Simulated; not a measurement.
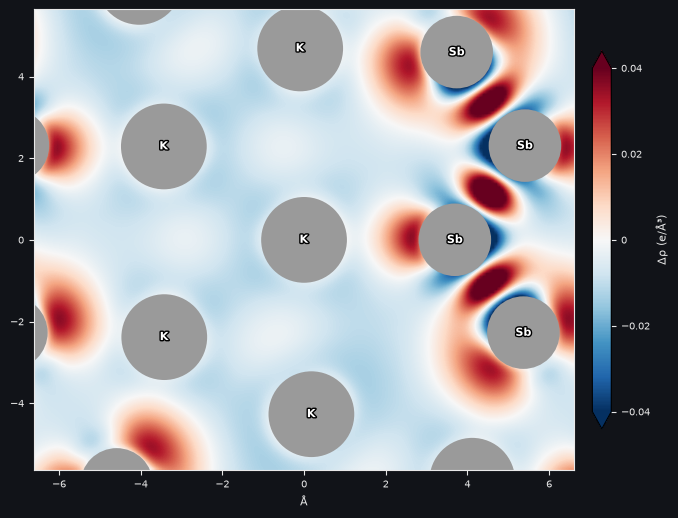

*K5Sb4. Density of the crystal less the sum of free-atom densities: a map on the (010) plane of the conventional cell, with grey discs over the atomic cores. Cores are masked to 1.0 Å (K) and 0.9 Å (Sb).*

Space group Cm. The cell comes from a database of computed structures, not from a measurement.

Level of theory: DFT PBEsol, scalar-relativistic, plane waves, PAW.

In a PAW calculation such maps are meaningful between the atoms, not at the nuclei.

> Where does charge go when the atoms form this crystal?

Sb–Sb (2.83 Å): Δρ is +0.06 e/Å³ at the midpoint.
- K–Sb (3.58 Å): Δρ is +0.014 e/Å³ at the midpoint (this contact isn't in the plane drawn).
- Over the whole cell, outside the masked cores, the largest gain, 0.07 e/Å³, lies 1.4 Å from an antimony nucleus, and the largest loss lies at the edge of the masked core of Sb.
- In all about 0.18 e an atom is rearranged against the free atoms.
- Bader charges: K +0.73 and Sb −1.17 to −0.65 e.

Run time: the run behind this (9 atoms in its input) needed 7.3 min (wall time) on 2 threads of Arm Neoverse N1, with a peak memory of 2.2 GiB. The host was shared, and the program was a development build.
